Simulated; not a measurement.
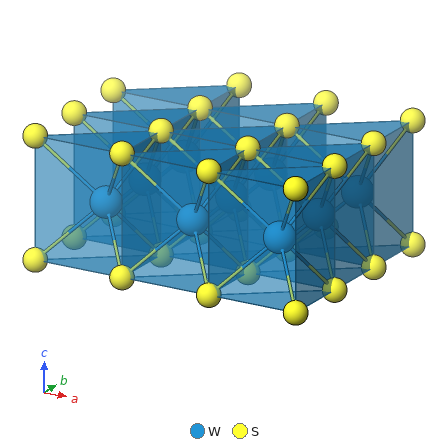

System: WS₂, space group P-6m2 (No. 187). The picture shows the slab (repeated in the plane, vacuum cut away).

Input of the run:
```
crystal:
  lattice:
    - [3.1835163552, 0.0, 0.0]
    - [-1.5917581776, 2.7570060369, 0.0]
    - [0.0, 0.0, 16.95057789]
  atoms:
    - { symbol: W, position: [0.0, 0.0, 0.0] }
    - { symbol: S, position: [0.3333333333, 0.6666666667, 0.09200051] }
    - { symbol: S, position: [0.3333333333, 0.6666666667, 0.90799949] }
hamiltonian:
  xc: pbe
  pseudopotentials: { kind: paw }
kpoints:
  mp_grid: { grid: [10, 10, 2] }
scf:
  occupations: { method: fixed }
output:
  eigenvalues: true
dielectric:
  method: response
```

Command:
```bash
dft run input.yaml --threads 2 --pin off --max-ram 5632MiB --backend cpu --events-out ev --progress --plain --runs-dir out
```

Calculation: Born effective charges by linear response at the zone centre, in units of the proton charge, Cartesian axes of the given cell; plane-wave DFT, no spin polarisation. Level: PBE.

```csv
setting,value
k mesh,10×10×2
occupations,fixed
potentials,built-in PAW
wave cutoff,420 eV
density cutoff,1680 eV
program settings,"xc grid level 2, xc grid task field_response"
```

Predict the mean Born effective charge of each atom. The cases: W; S 1; S 2.

The largest in size is that of W, −0.38 e, and the charges add up to 0.00 e. W is the most anisotropic: its diagonal components run from −0.53 to −0.08 e.

| atom | mean Born effective charge (e) | Born charge xx (e) | Born charge zz (e) |
| --- | --- | --- | --- |
| W | −0.377 | −0.527 | −0.077 |
| S 1 | 0.189 | 0.264 | 0.039 |
| S 2 | 0.189 | 0.264 | 0.039 |

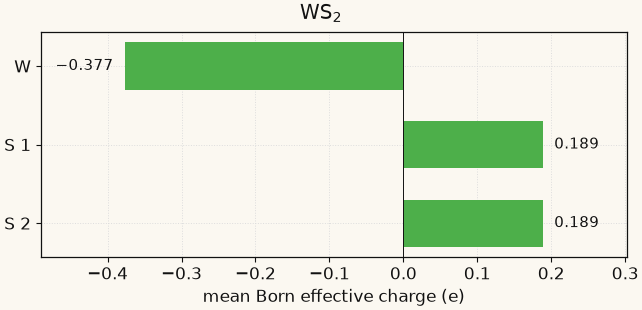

Keep in mind: spin-orbit coupling left out, heavy elements.

Time and hardware: the run behind this (3 atoms in its input) needed 1.8 min on 2 threads of Intel Xeon at 2.5 GHz (Skylake/Cascade Lake), with a peak memory of 0.98 GiB. The host was shared with other jobs. The program was a development build.
